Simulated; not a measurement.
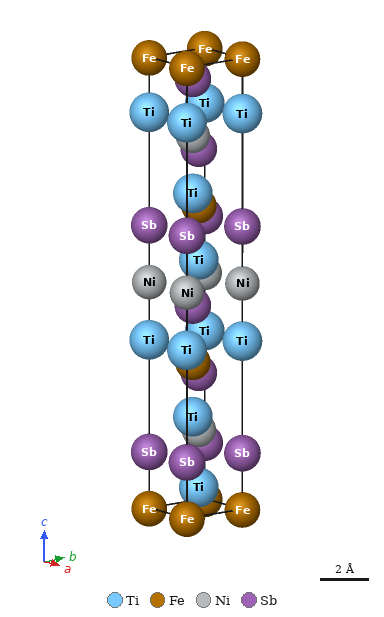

Shown here is a spheres-only view of the crystal, taken slightly off an axis. Atoms at the boundary of the conventional unit cell (the box) are drawn once for each face, edge or corner they touch.

Ti2FeNiSb2, space group R3m (No. 160), a = 3.93 Å, b = 3.93 Å, c = 19.02 Å, α = 90.00°, β = 90.00°, γ = 120.00°.

Level of theory and settings: DFT, PBE, plane waves, PAW, an energy cutoff of 420 eV, k-points about 0.23 Å⁻¹ apart, Fermi-Dirac smearing of 0.02 eV, no spin polarisation (a spin-restricted run, not always the ground state).

**What is the electronic character?**

A semiconductor at this level, with a gap of 1.12 eV, indirect; the smallest direct gap is 1.17 eV.

**How far is the cell from zero pressure?**

The computed pressure is 44.0 GPa (compressed: it would expand).

The model was built from a structure listed in the Materials Project. The cell was then strained or its atoms displaced on purpose. A calculation with the program used it as input.

At this level of theory the cell isn't at rest (compressed, at 44 GPa), so its distances can differ from those at equilibrium, the more so the softer the solid.

Run time: the PBE single point behind this (6 atoms in its input) took 14 s of wall time on 4 threads of Arm Neoverse V1, with a peak memory of 0.57 GiB. Command: `dft run input.yaml --threads 4 --pin off --max-ram 4608MiB --backend cpu --events-out ev --progress --plain --runs-dir out`. The host was shared, so the time is rough. The program was a development build.
